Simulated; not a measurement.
**Band-structure calculation of HfS2 (part 2 of 2)**

Continued. System: HfS2 (P-3m1, 3 atoms in the cell). Method: DFT HSE06, scalar-relativistic, plane waves, PAW, no spin polarisation; cutoff 420 eV, 6×6×4 k-mesh, Gaussian smearing of 0.02 eV. The structure derives from a Materials Project entry.

Geometry of the input (Å; fractional positions):
```
3.6059  0.0000  0.0000
-1.8029  3.1228  0.0000
0.0000  0.0000  5.7704
Hf 0.0000  0.0000  0.0000
S  0.6667  0.3333  0.7476
S  0.3333  0.6667  0.2524
```

```
hybrid outer 3: dexx = +1.623e-9 eV, tail = 1.34e-9 eV, Δε = 1.58e-4 eV (about 2.91e-5 eV left of the loop's levels), ΔF = 1.63e-4 eV/Å (tail 3.59e-4)
NSCF: frozen V_eff on 39 k-points
hybrid SCF converged: 3 outer / 16 inner (+4 warm-up), last move |dexx| = 1.62e-9 eV, tail = 1.34e-9 eV
Stability not checked: this state was not tested for a lower state beside it, because the functional holds exact exchange (a hybrid, or Hartree-Fock), whose exchange loop this test does not read (fock_operator; see scf.lower_state_search)
Free energy (F): -17531.823407 eV
Frozen-core exchange: fock
Harris-Foulkes:  -17531.823407 eV  (|F-HF|=2.84e-10)
Internal energy: -17531.823407 eV  (E = F + TS)
E sigma→0 (E₀):  -17531.823407 eV
Fermi energy:    9.971268 eV
--- Per-component energies (eV) ---
  E_band       = -282.160636
  E_kinetic    = 630.449007
  E_local      = -8001.429950  (includes V_loc(G=0)·N_el)
  E_nonlocal   = -1202.016291
  E_hartree    = 3691.316743
  E_xc         = -392.302639
  E_vxc        = -350.009802  (∫ρ·V_xc dr)
  E_exx        = -137.833696  (= α·E_x^exact, valence–valence)
  E_paw        = -8078.782944  (= ΣΔE_a)
  E_vpaw       = 1533.881040  (= ΣTr[D̂ρ^β])
  E_aug_tail   = 0.000002  (compensation charges beyond the density's cutoff)
  E_ewald      = -4042.188962
  E_core_change = 0.965325  (= ΣΔE_core)
  E_smearing   = -0.000000  (= −TS)
  E_closure    = -0.000001  (closes the sum)
  Σ components = -17531.823407   (vs F -17531.823407, Δ=0.00e0)
--- Forces (eV/Å), atoms counted from 1 ---
  atom   1  Hf    -0.00000000    -0.00000000     0.00000000
  atom   2  S      0.00000000    -0.00000000     0.21422862
  atom   3  S      0.00000000     0.00000000    -0.21422862
  max |Σ_I F_I| component: 2.78e-17 eV/Å
--- Stress (GPa, compression-positive) ---
        2.117810      -0.000000       0.000000
        0.000000       2.117810      -0.000000
        0.000000      -0.000000       1.427719
  P = ⅓ Tr σ = 1.8878 GPa (18.878 kbar)
--- Band table (eV; the first three rows and the last of 24) ---
  k-point 0: bands = ["-56.2457", "-23.5521", "-23.4098", "-23.4098", "-6.2326", "-6.1958", "-6.1786", "-6.1786", "-6.1702", "-6.1702", "-6.1594", "-5.6086", "-3.5517", "3.5499", "5.9343", "5.9343", "8.9512", "8.9512", "9.1444", "11.9236", "11.9236", "12.5513", "15.3498"]
  k-point 1: bands = ["-56.2457", "-23.5522", "-23.4098", "-23.4098", "-6.2356", "-6.1958", "-6.1786", "-6.1786", "-6.1702", "-6.1702", "-6.1594", "-5.4638", "-3.8107", "4.1333", "5.9647", "5.9647", "8.0994", "8.8549", "8.8549", "11.8926", "11.8926", "12.7782", "15.6290"]
  k-point 2: bands = ["-56.2457", "-23.5523", "-23.4098", "-23.4098", "-6.2381", "-6.1958", "-6.1786", "-6.1786", "-6.1702", "-6.1702", "-6.1594", "-5.2687", "-4.1124", "5.0529", "5.9964", "5.9964", "6.8567", "8.7604", "8.7604", "11.8611", "11.8611", "12.8726", "15.9459"]
  k-point 23: bands = ["-56.2357", "-23.5880", "-23.5880", "-23.4960", "-6.1909", "-6.1909", "-6.1852", "-6.1834", "-6.1777", "-6.1777", "-6.1653", "-3.7621", "-3.7621", "4.7914", "4.7914", "4.9073", "6.3920", "6.9800", "6.9800", "12.8718", "13.3342", "13.3342", "16.4576"]
--- Löwdin populations: 3 sites ---
  site symbol       q [e]
     0     Hf     25.1176
     1      S      6.3630
     2      S      6.3630
  spilling = 0.004115 (of n_electrons = 38.000000)
```

File populations.tsv
```
# site	symbol	l	j	q
# orbitals = lowdin
# n_electrons = 38.000000
# spilling = 0.004115
0	Hf	0_5S	-	1.977588
0	Hf	0_6S	-	0.574657
0	Hf	1_5P	-	5.996320
0	Hf	2_5D	-	2.570974
0	Hf	3_4F	-	13.998091
1	S	0_3S	-	1.728752
1	S	1_3P	-	4.634241
2	S	0_3S	-	1.728752
2	S	1_3P	-	4.634241
```

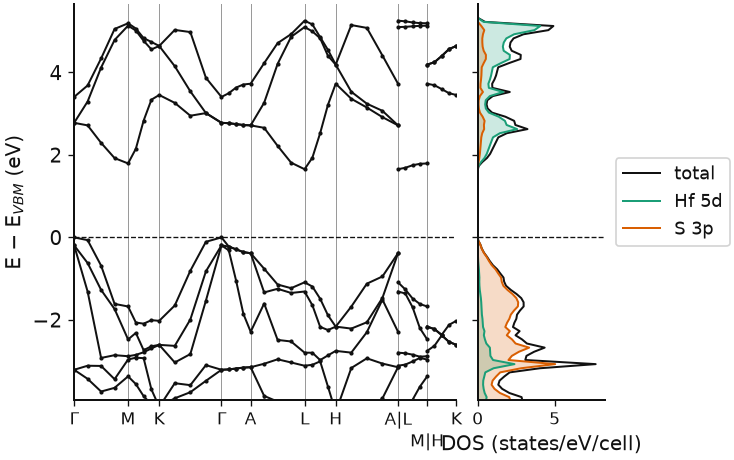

Band structure along Γ–M–K–Γ–A–L–H–A|L–M|H–K and density of states (projected on Löwdin-orthogonalised atomic shells), with energies from the valence-band top. There is a gap of 1.65 eV on this path, indirect, from Γ to L.

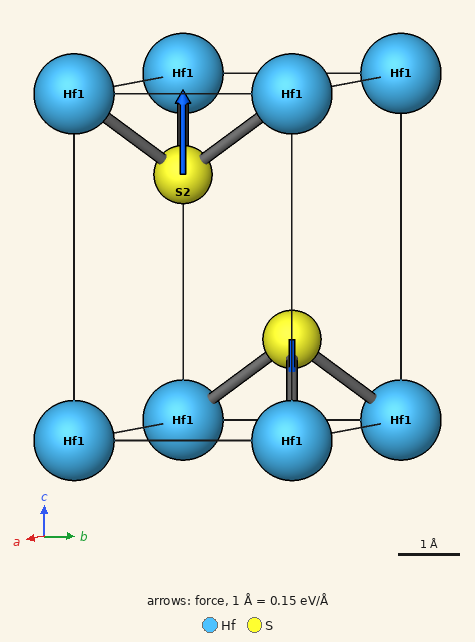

Forces on the atoms as blue arrows (ball-and-stick view of the cell of the calculation, seen at an oblique angle; atoms are numbered from 1 in the order of the input). The largest act on S2, S3 (0.21 eV/Å). The geometry is not a stationary point of this energy.

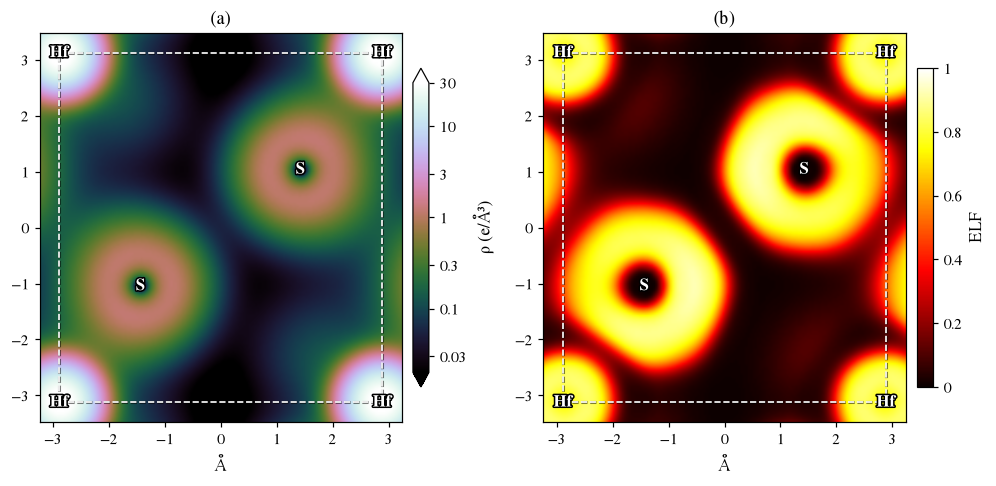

(a) valence pseudo-density; (b) electron localisation function on the (110) plane of the conventional cell. The plane passes through Hf and S nuclei. Hf–S (2.54 Å): ρ at the midpoint is about 0.47 e/Å³; the ELF is about 0.40 at the midpoint. Away from the nuclei the density in this plane falls to 0.01 e/Å³ at its lowest. The strong features right at Hf lie inside the PAW spheres (semicore, d or f shells) and say nothing about bonding. The plotted fields are those of the smooth pseudo-waves, so they aren't physical inside the PAW spheres.

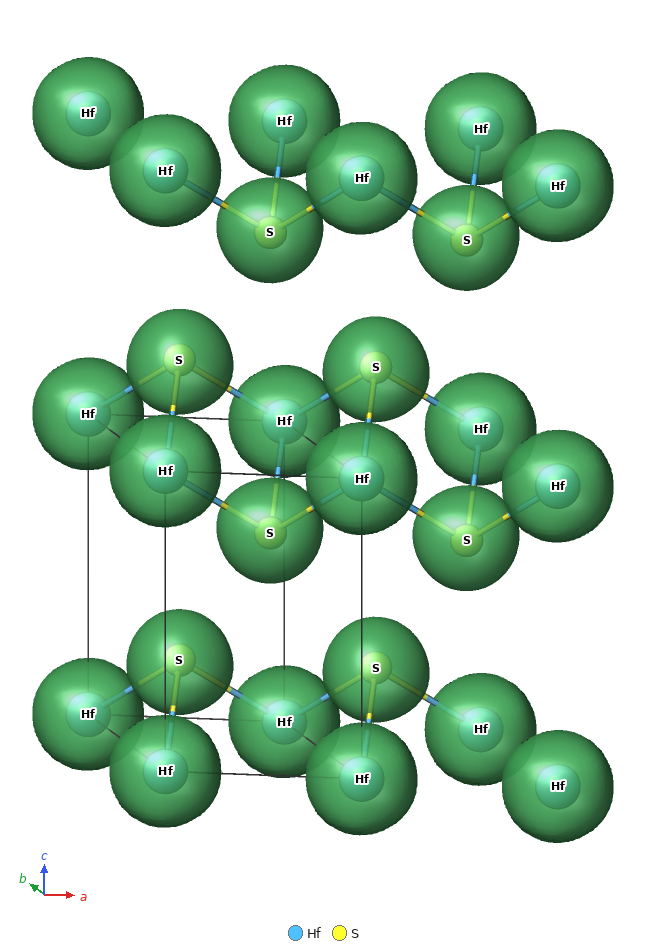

Isosurface of the valence pseudo-density at 0.6 e/Å³ (green), seen slightly off an axis. Sticks mark near contacts. The outline is the cell set on symmetry axes. At this value the density breaks into separate islands; it holds about 75 % of the electrons treated as valence (semicore included). It is pinched off along the Hf–S (2.54 Å) contacts. On the grid the lowest density along these lines, outside the cores, is 0.47 e/Å³ (Hf–S, 2.54 Å).

Summary

```tsv
quantity	value
outcome	converged
space group (tolerance 0.01 Å)	P-3m1 (164)
electrons treated	38
free energy	−17531.8234 eV
Fermi energy	9.971 eV
gap on the k-point mesh	1.65 eV
gap on the band path	1.65 eV
pressure	1.89 GPa
largest force (length of the vector)	0.214 eV/Å
hardware	2 threads of Arm Neoverse V1, 24 GiB of memory available, shared host
wall time	5.2 min (CPU time 10 min)
peak memory	1.5 GiB
```

Remarks

The program warns: the exchange loop's threshold is looser than advised for the stress; the SCF threshold is looser than advised for the printed stress. Spin–orbit coupling is left out, which matters for Hf.
